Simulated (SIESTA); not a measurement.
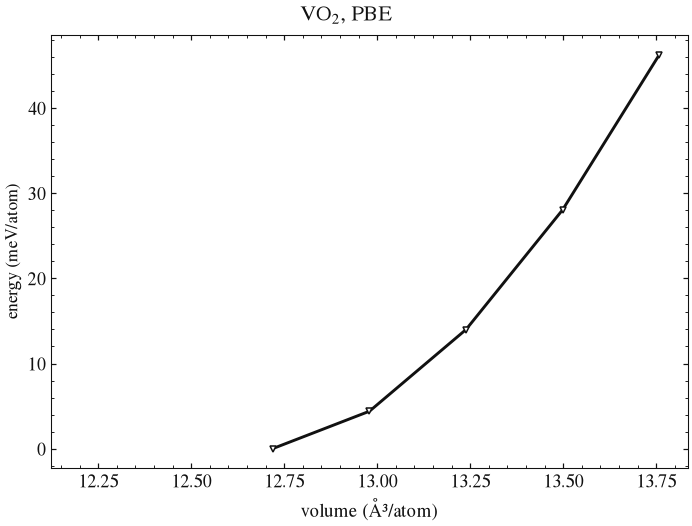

Plotted: energy against volume for VO₂, space group P-1 (No. 2).

Cell as given: a = 2.933 Å, b = 7.360 Å, c = 7.415 Å, α = 88.48°, β = 80.02°, γ = 81.12°; 12 atoms.

Method: DFT in numerical atomic orbitals with pseudopotentials, collinear spins; energies at scaled volumes of the given cell, shape and fractions fixed, counted from the fit's minimum, third-order Birch-Murnaghan fit (SIESTA 5.4.2). Level: PBE, collinear spin.

k mesh 6×3×3; occupations Fermi–Dirac; smearing width 0.05 eV; potentials unnamed-code NC; program settings basis DZP, mesh cutoff 800 Ry.

The points at volume 12.20 Å³/atom and 12.46 Å³/atom are left out of the plot. What values does the calculation give there?

```csv
volume (Å³/atom),energy (meV/atom)
12.20,11.08
12.46,2.15
```

Limits of the calculation: shape and atomic fractions are frozen while scaling, which makes layered, chain and framework solids too stiff.

Time and hardware: the PBE equation of state behind this (12 atoms in its input) took 34 min of wall time on one thread of Arm Neoverse V2. The host was shared, so the time is rough.
